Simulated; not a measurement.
# Mending a single-point calculation on SnO2

System: SnO2 (P4₂/mnm, 6 atoms in the cell).
Method of the first run: DFT, PBE, plane waves, PAW, no spin polarisation.

The structure derives from an entry of the Crystallography Open Database. Some settings of this run were made unusual or wrong on purpose. Text and figures count atoms from 1; the logs count them from 0 in places.

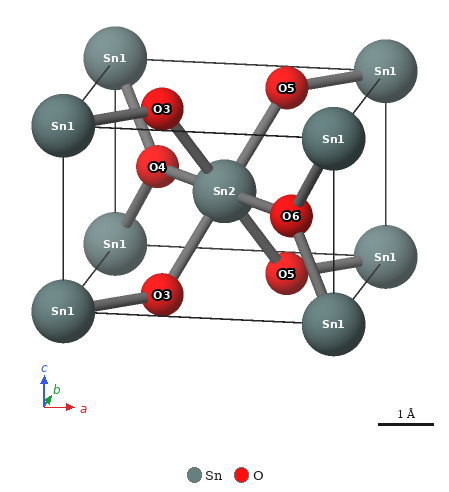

The structure (ball-and-stick view of the cell of the calculation, seen slightly off an axis; atoms are numbered from 1 in the order of the input). An atom can appear more than once, as a periodic image. Near neighbours in the periodic cell (some may lie outside the picture): Sn has 6 O at 2.18 to 2.22 Å; O has 3 Sn at 2.18 to 2.22 Å.

### Input, the first run
```yaml
crystal:
  lattice:
    - [5.0208131959, 0.0, 0.0]
    - [0.0, 5.0208131959, 0.0]
    - [0.0, 0.0, 3.4970302158]
  atoms:
    - { symbol: Sn, position: [0.0, 0.0, 0.0] }
    - { symbol: Sn, position: [0.5, 0.5, 0.5] }
    - { symbol: O, position: [0.3066050863, 0.3066050863, 0.0] }
    - { symbol: O, position: [0.1933949137, 0.8066050863, 0.5] }
    - { symbol: O, position: [0.6933949137, 0.6933949137, 0.0] }
    - { symbol: O, position: [0.8066050863, 0.1933949137, 0.5] }
basis:
  ecutwfc: 420
kpoints:
  mp_grid: { grid: [1, 1, 1] }
hamiltonian:
  xc: pbe
scf:
  occupations: { method: gaussian, width: 0.05 }
  max_iter: 60
output:
  forces: true
  eigenvalues: true
  stress: true
```

Launched with:
```bash
dft run input.yaml --threads 2 --pin off --max-ram 5120MiB --backend cpu --events-out ev --progress --plain --runs-dir out
```

Hardware: 2 threads of AMD EPYC (Zen 3), 189 GiB of memory available, shared host.

### Output, shortened to warnings, some set-up lines, iterations and results (the first run)
```
Basis set: ecut = 420 eV, 1735 PW (Γ), exchange–correlation on 72×72×48 points (8 copies of the dense FFT grid, shifted against one another)
Symmetry: 16 space group operations
k-points: 1
Initial density: superposition of atomic densities (neutral atoms: chi_scale 0, normalization atom), corrected by the library's trained network
[...]
SCF iter   1: F=—  HF=-14310.198230 eV  |F-HF|=—  |Δ(HF+E_count)|=         —  Δρ=7.76e-2  dr2=1.59e0  ethr=1.77e-3  ⟨swp⟩=6.0  Hψ=150  notcnv=0
SCF iter   2: F=—  HF=-14309.723423 eV  |F-HF|=—  |Δ(HF+E_count)|=   4.75e-1  Δρ=4.06e-2  dr2=4.78e-1  ethr=1.77e-3  ⟨swp⟩=2.0  Hψ=44  notcnv=0  defer=2
SCF iter   3: F=—  HF=-14309.537742 eV  |F-HF|=—  |Δ(HF+E_count)|=   1.86e-1  Δρ=4.39e-3  dr2=1.68e-2  ethr=9.20e-4  ⟨swp⟩=2.0  Hψ=50  notcnv=0
SCF iter   4: F=—  HF=-14309.534435 eV  |F-HF|=—  |Δ(HF+E_count)|=   3.31e-3  Δρ=1.70e-3  dr2=2.49e-3  ethr=3.23e-5  ⟨swp⟩=2.0  Hψ=55  notcnv=0
SCF iter   5: F=—  HF=-14309.534651 eV  |F-HF|=—  |Δ(HF+E_count)|=   2.16e-4  Δρ=6.09e-4  dr2=2.86e-4  ethr=4.79e-6  ⟨swp⟩=2.0  Hψ=42  notcnv=0
SCF iter   6: F=—  HF=-14309.534657 eV  |F-HF|=—  |Δ(HF+E_count)|=   5.80e-6  Δρ=1.21e-4  dr2=1.43e-5  ethr=5.49e-7  ⟨swp⟩=2.0  Hψ=56  notcnv=0
SCF iter   7: F=—  HF=-14309.534462 eV  |F-HF|=—  |Δ(HF+E_count)|=   1.95e-4  Δρ=2.87e-5  dr2=7.37e-7  ethr=2.75e-8  ⟨swp⟩=2.0  Hψ=46  notcnv=0
SCF iter   8: F=-14309.534464 eV  HF=-14309.534464 eV  |F-HF|=2.79e-8  |Δ(HF+E_count)|=   1.72e-6  Δρ=3.67e-6  dr2=1.05e-8  ethr=1.92e-10  ⟨swp⟩=6.0  Hψ=137  notcnv=0
SCF 1 converged in 8 iterations: F = -14309.534464 eV  dr2 = 1.05e-8
SCF converged after 8 iterations
Free energy (F): -14309.534464 eV
Harris-Foulkes:  -14309.534464 eV  (|F-HF|=2.79e-8)
Internal energy: -14309.534062 eV  (E = F + TS)
E sigma→0 (E₀):  -14309.534263 eV
Entropy (-TS):   -0.000401 eV (-0.067 meV/atom)
Fermi energy:    6.184035 eV
--- Per-component energies (eV) ---
  E_band       = -229.412053
  E_kinetic    = 1075.384698
  E_local      = -3256.060761  (includes V_loc(G=0)·N_el)
  E_nonlocal   = 130.958855
  E_hartree    = 1623.376558
  E_xc         = -1057.596283
  E_vxc        = -565.313356  (∫ρ·V_xc dr)
  E_paw        = -8909.779697  (= ΣΔE_a)
  E_vpaw       = -861.142766  (= ΣTr[D̂ρ^β])
  E_aug_tail   = 0.009274  (compensation charges beyond the density's cutoff)
  E_ewald      = -3915.826706
  E_smearing   = -0.000401  (= −TS)
  E_closure    = 0.000000  (closes the sum)
  Σ components = -14309.534464   (vs F -14309.534464, Δ=0.00e0)
--- Forces (eV/Å), atoms counted from 1 ---
  atom   1  Sn     0.00000000     0.00000000     0.00000000
  atom   2  Sn     0.00000000    -0.00000000     0.00000000
  atom   3  O     -0.38520901    -0.38520901     0.00000000
  atom   4  O      0.38520901    -0.38520901     0.00000000
  atom   5  O      0.38520901     0.38520901     0.00000000
  atom   6  O     -0.38520901     0.38520901     0.00000000
  max |Σ_I F_I| component: 5.55e-17 eV/Å
--- Stress (GPa, compression-positive) ---
       11.802010       0.000000       0.000000
        0.000000      11.802010       0.000000
        0.000000       0.000000      18.094781
  P = ⅓ Tr σ = 13.8996 GPa (138.996 kbar)
```

> Diagnose this run and give a change of the input that cures it.

This input holds a deliberate fault: one k-point for a small cell (`kpoints.mp_grid.grid`). One point cannot sample the zone of a small cell. The run converged all the same; its numbers are those of the faulty input and shouldn't be used. The mesh needn't hold the band edges, so the true gap of this method can differ.

A run of the same system that converges differs from this input as follows (lines with − go, lines with + come):
```diff
-  mp_grid: { grid: [1, 1, 1] }
+  mp_grid: { grid: [6, 6, 8] }
-  max_iter: 60
```

### Output, shortened to warnings, some set-up lines, iterations and results (the second run)
```
Basis set: ecut = 420 eV, 1735 PW (Γ), exchange–correlation on 72×72×48 points (8 copies of the dense FFT grid, shifted against one another)
Symmetry: 16 space group operations
k-points: 50 of 288
Initial density: superposition of atomic densities (neutral atoms: chi_scale 0, normalization atom), corrected by the library's trained network
[...]
SCF iter   1: F=—  HF=-14316.981876 eV  |F-HF|=—  |Δ(HF+E_count)|=         —  Δρ=3.07e-3  dr2=5.56e-3  ethr=1.77e-3  ⟨swp⟩=6.1  Hψ=7188  notcnv=0  defer=2
SCF iter   2: F=—  HF=-14316.979927 eV  |F-HF|=—  |Δ(HF+E_count)|=   1.95e-3  Δρ=1.15e-3  dr2=7.66e-4  ethr=1.07e-5  ⟨swp⟩=2.2  Hψ=3277  notcnv=0  defer=11
SCF iter   3: F=—  HF=-14316.979990 eV  |F-HF|=—  |Δ(HF+E_count)|=   6.29e-5  Δρ=5.88e-4  dr2=2.49e-4  ethr=1.47e-6  ⟨swp⟩=2.9  Hψ=2943  notcnv=0  defer=1
SCF iter   4: F=—  HF=-14316.980084 eV  |F-HF|=—  |Δ(HF+E_count)|=   9.48e-5  Δρ=2.71e-4  dr2=5.56e-5  ethr=4.79e-7  ⟨swp⟩=2.4  Hψ=2332  notcnv=0  defer=1
SCF iter   5: F=—  HF=-14316.979907 eV  |F-HF|=—  |Δ(HF+E_count)|=   1.77e-4  Δρ=5.49e-5  dr2=2.60e-6  ethr=1.07e-7  ⟨swp⟩=2.0  Hψ=2195  notcnv=0  defer=1
SCF iter   6: F=-14316.979909 eV  HF=-14316.979909 eV  |F-HF|=3.11e-8  |Δ(HF+E_count)|=   1.57e-6  Δρ=6.19e-6  dr2=3.35e-8  ethr=1.92e-10  ⟨swp⟩=6.9  Hψ=7786  notcnv=0
SCF 1 converged in 6 iterations: F = -14316.979909 eV  dr2 = 3.35e-8
SCF converged after 6 iterations
Free energy (F): -14316.979909 eV
Harris-Foulkes:  -14316.979909 eV  (|F-HF|=3.11e-8)
Internal energy: -14316.979748 eV  (E = F + TS)
E sigma→0 (E₀):  -14316.979829 eV
Entropy (-TS):   -0.000161 eV (-0.027 meV/atom)
Fermi energy:    6.626691 eV
--- Per-component energies (eV) ---
  E_band       = -259.512251
  E_kinetic    = 1059.178287
  E_local      = -3227.656328  (includes V_loc(G=0)·N_el)
  E_nonlocal   = 131.412601
  E_hartree    = 1606.662053
  E_xc         = -1048.958165
  E_vxc        = -555.436022  (∫ρ·V_xc dr)
  E_paw        = -8921.800959  (= ΣΔE_a)
  E_vpaw       = -880.346751  (= ΣTr[D̂ρ^β])
  E_aug_tail   = 0.009469  (compensation charges beyond the density's cutoff)
  E_ewald      = -3915.826706
  E_smearing   = -0.000161  (= −TS)
  E_closure    = 0.000000  (closes the sum)
  Σ components = -14316.979909   (vs F -14316.979909, Δ=0.00e0)
--- Forces (eV/Å), atoms counted from 1 ---
  atom   1  Sn     0.00000000    -0.00000000     0.00000000
  atom   2  Sn     0.00000000     0.00000000     0.00000000
  atom   3  O      0.19366731     0.19366731     0.00000000
  atom   4  O     -0.19366731     0.19366731     0.00000000
  atom   5  O     -0.19366731    -0.19366731     0.00000000
  atom   6  O      0.19366731    -0.19366731     0.00000000
  max |Σ_I F_I| component: 2.78e-17 eV/Å
--- Stress (GPa, compression-positive) ---
      -16.239004       0.000000       0.000000
        0.000000     -16.239004       0.000000
        0.000000       0.000000     -26.224675
  P = ⅓ Tr σ = -19.5676 GPa (-195.676 kbar)
```

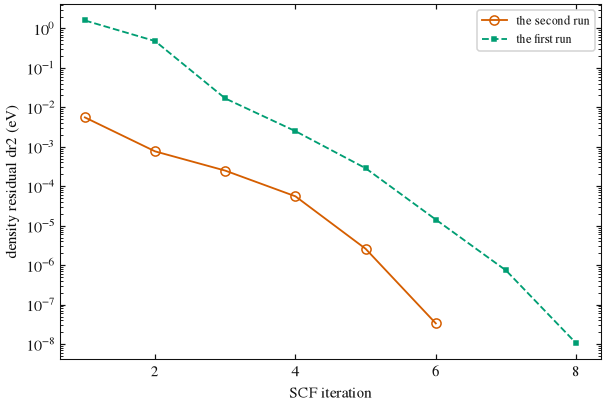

Convergence of the two runs: density residual dr2 against the SCF iteration. The second run takes 6 iterations in all, and the first run takes 8.

### The two runs side by side

| quantity | the first run | the second run |
| --- | --- | --- |
| outcome | converged | converged |
| free energy per atom (eV) | −2384.9224 | −2386.1633 |
| gap on the mesh (eV) | 0.22 | 0.09 |
| pressure (GPa) | 13.90 | −19.57 |
| largest force (eV/Å) | 0.545 | 0.274 |
| SCF iterations | 8 | 6 |
| irreducible k-points | 1 | 50 |
| plane waves at Γ | 1735 | 1735 |
| wall time (shared host) | 1.1 s | 7.3 s |

The free energy of the second run is 1240.9 meV per atom lower, which comes mainly from the change of mesh; a solver setting shouldn't move a converged energy. The gap on the mesh goes from 0.22 to 0.09 eV. The pressure goes from 13.90 to −19.57 GPa. The largest force goes from 0.545 to 0.274 eV/Å. The SCF takes 6 iterations against 8. The irreducible k-points go from 1 to 50.

Notes on the second run: The cell is under a tension of 19.6 GPa at this level, so it is not at its volume of zero pressure.
